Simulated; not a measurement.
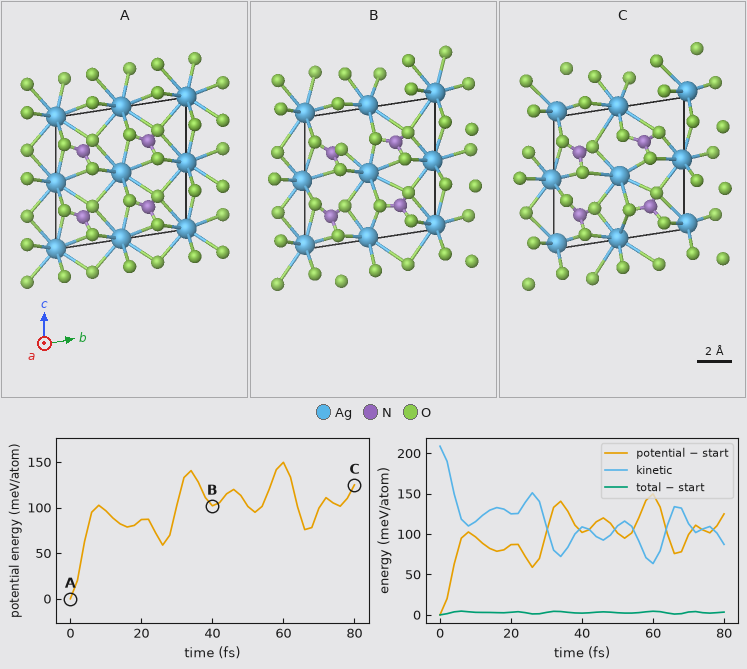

A Born-Oppenheimer molecular dynamics run of a 20-atom cell of AgNO₃ (built on the measured structure type), 80 fs long. Frames (A at 0 fs, B at 40 fs, C at 80 fs) and the history of the run. The picture is a ball-and-stick view of the simulation cell, seen along the a axis. Bonds to atoms that aren't drawn are left out.

Theory: DFT, PBE, plane waves, PAW. Set-up: plane-wave cutoff 420 eV; k-point mesh 4 × 2 × 2; Fermi-Dirac smearing 0.146 eV; constant energy (NVE); velocities drawn for 1700 K; time step 2 fs.

Q: What do the frames and curves show?

A: The mean temperature in the second half is 830 K (standard deviation 138 K). The potential energy in the second half lies on average 110 meV per atom above the first frame. Root-mean-square distances from the starting positions over the second half, with the common drift of all atoms taken out: O 0.40 Å, Ag 0.28 Å, N 0.20 Å. The run lasts only 80 fs, too short to tell vibration from diffusion. The total energy stays between 0 and 4.7 meV per atom of its start. A straight-line fit has a slope that amounts to +0.15 meV per atom over 80 fs (0.1 % of the mean kinetic energy), and the ripple about it is 3.6 % of the kinetic energy's fluctuation. That is tolerable for a short run, though not tight (an offset or drift over 2 % of the kinetic energy, or a ripple over 7 %).

The run took 7 min on 4 threads of Arm Neoverse N1, with other jobs on the host, peak memory 0.92 GiB.
